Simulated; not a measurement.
System: Ba2LaNbO6, space group C2/m, 10 atoms in the cell, a database entry, rescaled.

Space group C2/m (No. 12). a = 10.592 Å, b = 6.150 Å, c = 6.121 Å, α = 90.00°, β = 125.06°, γ = 90.00°
```
atom  site  symmetry       x       y       z
  Ba    4i         m  0.7524  0.5000  0.7546
  La    2a       2/m  0.0000  0.0000  0.0000
  Nb    2d       2/m  0.0000  0.5000  0.5000
   O    4i         m  0.7810  0.5000  0.3560
   O    8j         1  0.0160  0.7420  0.7323
```

DFT with r2SCAN, PAW plane waves, no spin polarisation, 5×5×5 k mesh, 500 eV cutoff, Fermi-Dirac smearing of 0.1 eV.

What will the density of states look like?

There is a gap; over the k points computed it is 3.51 eV. By projected weight, the top eV of the valence band is O almost alone; the bottom eV of the conduction band is Nb (60 %), La (20 %) and O (15 %). The upper group of valence states starts about 3.8 eV under the valence-band top (which lies at −1.9 eV on this axis), with a gap beneath it; it holds about 36 electrons a cell.

The atoms aren't at rest in this cell (largest force 1.7 eV/Å), so the relaxed material can differ.

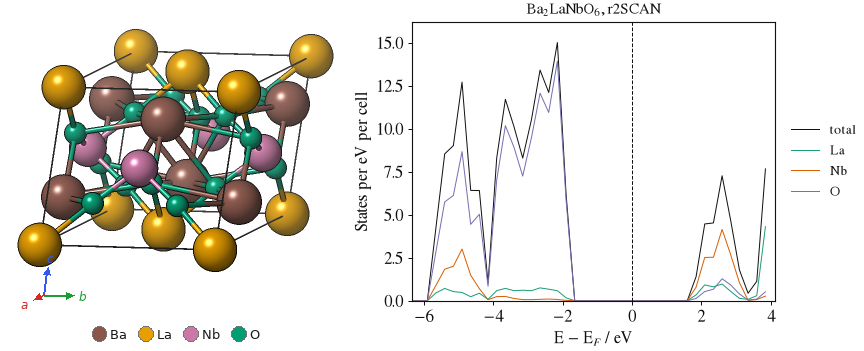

Density of states, beside the structure. Energies are counted from the Fermi level. The partial curves are projected on Löwdin-orthogonalised atomic shells.

Cost: the run behind this (10 atoms in its input) took 1.9 min of wall time on one thread (processor not recorded). The program was a development build.
